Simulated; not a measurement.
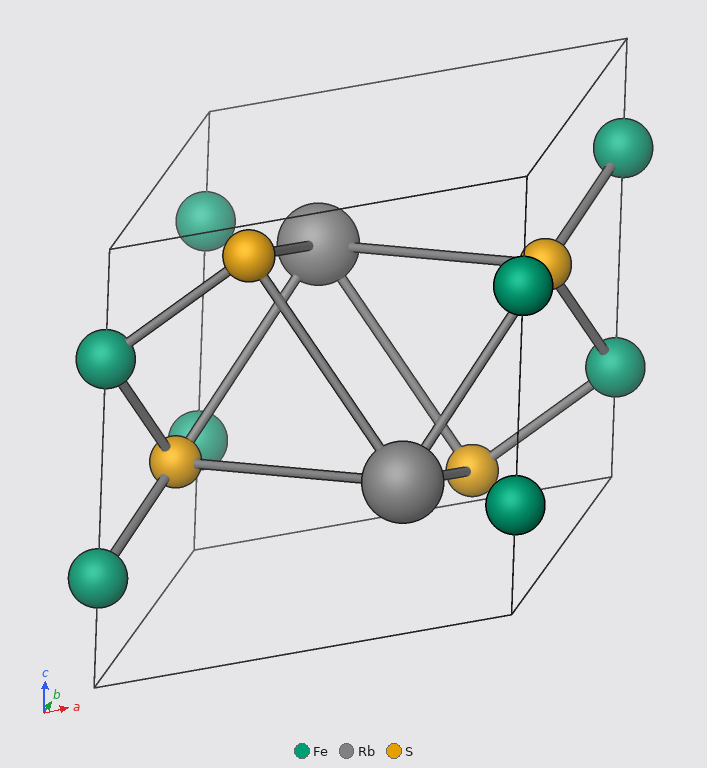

Ball-and-stick representation of a periodic structure, projected slightly off an axis. One simulation cell is outlined, and atoms on its boundary appear in each equivalent place.

```
CELL_PARAMETERS angstrom
3.57721 5.80747 0.00000
3.57721 -5.80747 0.00000
2.01793 0.00000 -4.99456
ATOMIC_POSITIONS crystal
Fe 0.00000 0.00000 0.75000
Fe 0.00000 0.00000 0.25000
Rb 0.35500 0.64500 0.75000
Rb 0.64500 0.35500 0.25000
S 0.31200 0.10600 0.90000
S 0.89400 0.68800 0.60000
S 0.68800 0.89400 0.10000
S 0.10600 0.31200 0.40000
```

Electronic-structure method: DFT, PAW plane waves, r2SCAN. Parameters: plane waves up to 500 eV, a 3×3×4 sampling of the Brillouin zone, tetrahedron occupations, collinear spins.

Q: Predict the magnetic state of this cell.

A: In the lowest state found: antiferromagnetic (within this cell). Site moments: 1 Fe +3.3 μB and 1 Fe −3.3 μB. The net spin moment of the whole cell is 0.0 μB.

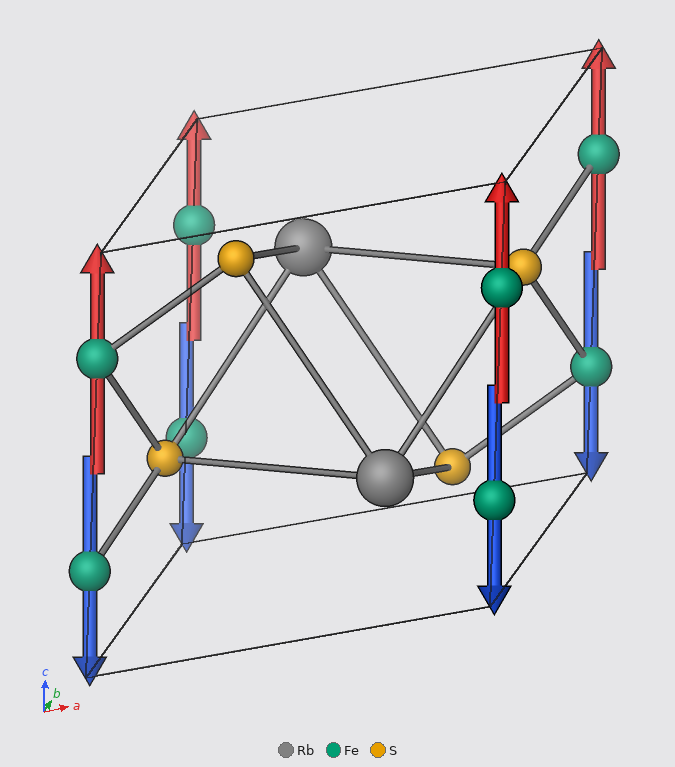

Arrows are the site magnetic moments above 0.25 μB (those induced on non-metal atoms are left out); longer means larger, and red and blue are up and down (without spin-orbit coupling the axis itself is arbitrary).

The picture shows an entry, possibly a prediction, of the Crystallography Open Database, scaled to 96.3 % of the listed volume; the geometry isn't optimised. The program was used for an electronic-structure calculation on it.

The run behind this (8 atoms in its input) took 4.4 min on one thread (processor not recorded). The program was a development build.
